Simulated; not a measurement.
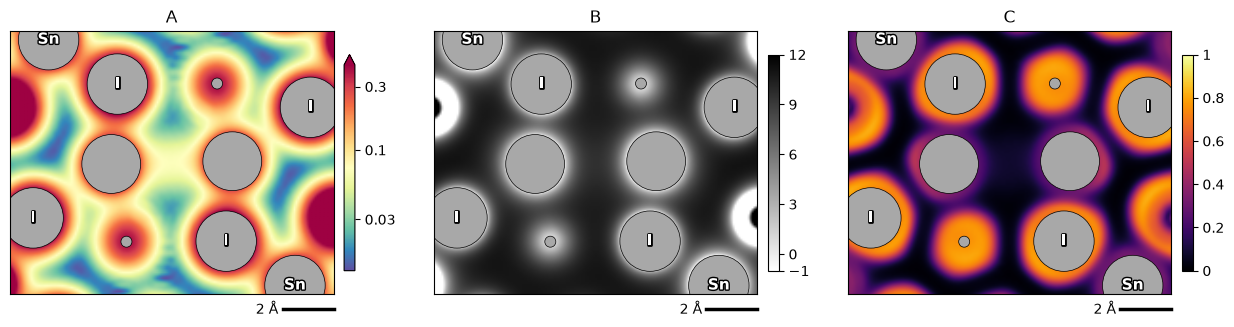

SnI2: 3 fields on the (111) plane of the conventional cell, with unlabelled colour scales. Grey discs cover the atomic cores.

Space group P-1; a cell that goes back to a database of computed crystals (as listed there, or changed since), not necessarily the ambient phase.

Theory: DFT PBEsol, scalar-relativistic, plane waves, PAW.

Match the panels to the quantities (electron localisation function, electrostatic potential energy of an electron and valence pseudo-density).

Answer. Panel A: valence pseudo-density. Panel B: electrostatic potential energy of an electron (low next to the atoms, rising into the space between them). Panel C: electron localisation function. From the grid: Sn–I (3.21 Å): the density is about 0.2 e/Å³ at the midpoint; the ELF peaks at about 0.70 in the valence shell of I, 1.2 Å from its nucleus, and drops to about 0.30 between the two atoms.

Time and hardware: the PBEsol relaxation behind this (9 atoms in its input) took 9.4 min (wall time) on 2 threads of Intel Xeon at 2.5 GHz (Skylake/Cascade Lake), with a peak memory of 1.4 GiB. The host was shared, and the program was a development build.
